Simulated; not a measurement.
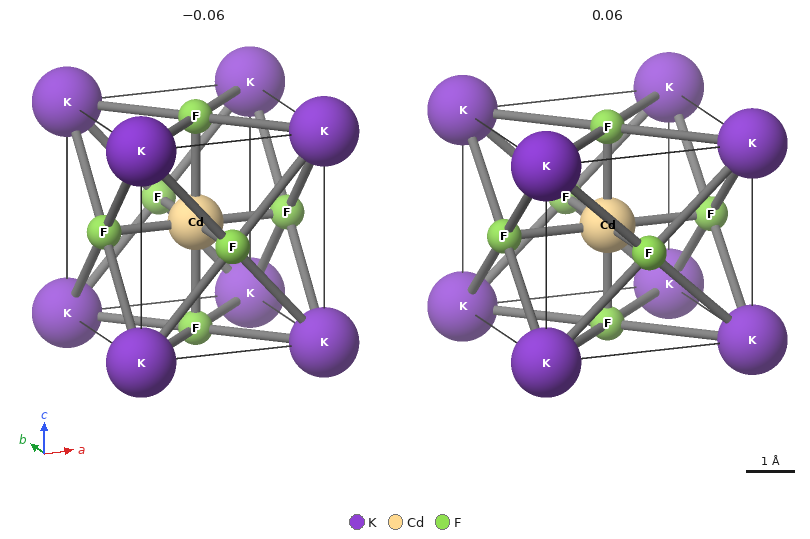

A crystal of KCdF3 (set up in Pm-3m), under biaxial strain in the a–b plane (c relaxed, atoms fixed by symmetry), with energies (extrapolated to zero smearing) counted from the relaxed crystal, which is the row at zero. The picture shows the first and the last member. The picture is a ball-and-stick view of the cell of the calculation, seen slightly off an axis.

Computed with an electronic-structure code: DFT PBE, scalar-relativistic, plane waves, PAW. Settings: plane-wave cutoff 420 eV; k-point mesh 6 × 6 × 6; occupations gaussian; smearing width 0.02 eV; no spin polarisation; force threshold 0.008 eV/Å.

| strain | energy (meV/atom) | a (Å) | c (Å) | band gap (eV) |
| --- | --- | --- | --- | --- |
| −0.06 | 59.01 | 4.192 | 4.657 | 2.77 |
| −0.04 | 24.34 | 4.281 | 4.583 | 2.91 |
| −0.02 | 5.76 | 4.370 | 4.517 | 3.02 |
| 0.0 | 0.00 | 4.459 | 4.459 | 3.09 |
| 0.02 | 4.67 | 4.548 | 4.412 | 3.00 |
| 0.04 | ? | ? | ? | ? |
| 0.06 | 37.35 | 4.727 | 4.332 | 2.86 |

### Estimate the missing row from the others, and compare with the calculation.

A parabola through three neighbouring rows (0.0, 0.02, 0.06) gives, with Lagrange weights, (−0.3333)(0.00) + (1.0000)(4.67) + (0.3333)(37.35) = 17.12 meV/atom. The calculation gives 17.68 meV/atom (a = 4.637 Å, c = 4.370 Å). The estimate is 0.56 meV/atom too low. For the gap a parabola through the rows 0.0, 0.02, 0.06 gives 2.92 eV, and the calculation 2.92 eV (semilocal gaps, lower than measured ones as a rule). From the first member to the last: F–K 2.964 → 3.342 Å, Cd–F 2.096 → 2.363 Å, Cd–F 2.329 → 2.166 Å.

The whole series:

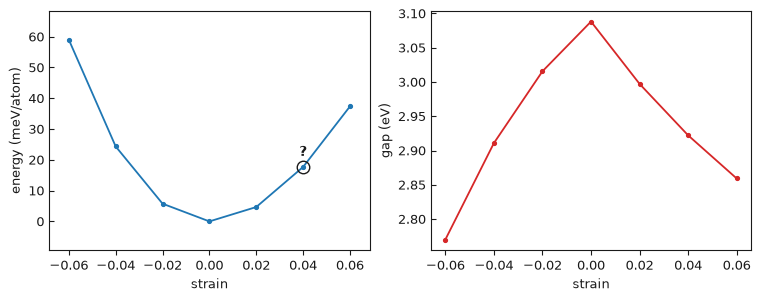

Wall-clock times with 5 atoms in the input, where recorded: PBE single point, 4.7 s on one thread of Intel Xeon Platinum 8259CL (Skylake/Cascade Lake); PBE cell relaxation (6 runs), 23 to 41 s each on one thread of Arm Neoverse V2. Launch command: `dft run input.yaml --threads 1 --pin off --max-ram 2560MiB --backend cpu --events-out ev --progress --plain --runs-dir out`. This isn't a like-for-like benchmark. The hosts were shared, so the times are rough. The program was a development build.
